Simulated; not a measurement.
System: LaMgNi₄, space group F-43m (No. 216).

Structure:
```
CELL_PARAMETERS angstrom
0.00000 3.54020 3.54020
3.54020 0.00000 3.54020
3.54020 3.54020 0.00000
ATOMIC_POSITIONS crystal
La 0.00000 0.00000 0.00000
Mg 0.75000 0.75000 0.75000
Ni 0.37696 0.86911 0.37696
Ni 0.37696 0.37696 0.37696
Ni 0.37696 0.37696 0.86911
Ni 0.86911 0.37696 0.37696
```

Method: plane-wave density functional theory, PAW datasets, Gaussian smearing 0.05 eV: equation of state, the given cell scaled in volume with shape and atoms relaxed at each volume (as far as symmetry leaves them free); third-order Birch-Murnaghan fit. Level: r2SCAN, collinear spin.

PAW set soft_2; wave cutoff 500 eV; k mesh 8×8×8.

V(given) is 14.79 Å³/atom.

What does the calculation give for the energy above the given cell and pressure against V/V(given)? The V/V(given) takes the values 0.96, 0.98, 1.00, 1.02, 1.04, 1.07.

A third-order Birch–Murnaghan fit gives V0 = 14.79 Å³/atom, B0 = 118 GPa and B′ = 4.5. The energy above the given cell is 9.38 meV/atom at V/V(given) 0.96 and 23.51 meV/atom at 1.07; the lowest computed point is at V/V(given) 1.00 (0.00 meV/atom), and no other minimum shows. The pressure falls from 5.3 GPa at V/V(given) 0.96 to −6.8 GPa at 1.07, and changes sign near 1.00. The solid is metallic at every point.

```
V/V(given)  energy above the given cell (meV/atom)  pressure (GPa)
      0.96                                    9.38             5.3
      0.98                                    2.26             2.5
      1.00                                    0.00             0.0
      1.02                                    2.09            -2.2
      1.04                                    8.09            -4.2
      1.07                                   23.51            -6.8
```

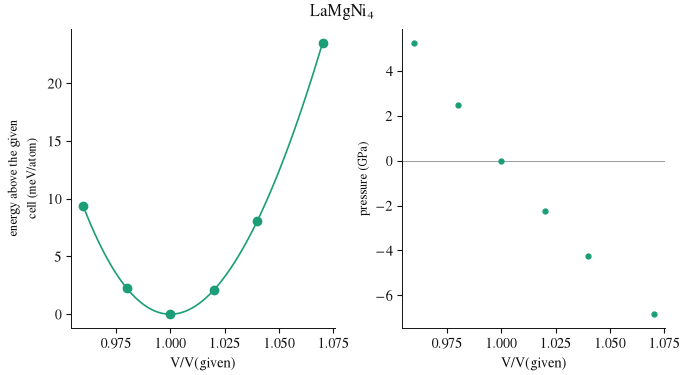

Keep in mind: not tested for a lower state.

Cost: 6 of the runs behind this (inputs of 6 atoms) took 35 to 61 s of wall time each (median 43 s), on 4 threads of Intel Xeon Platinum 8488C (Sapphire Rapids). Launch command: `dft run input.yaml --threads 4 --pin off --max-ram 7168MiB --backend cpu --events-out ev --progress --plain --runs-dir out`. The hosts were shared, so the times are rough. The program was a development build.
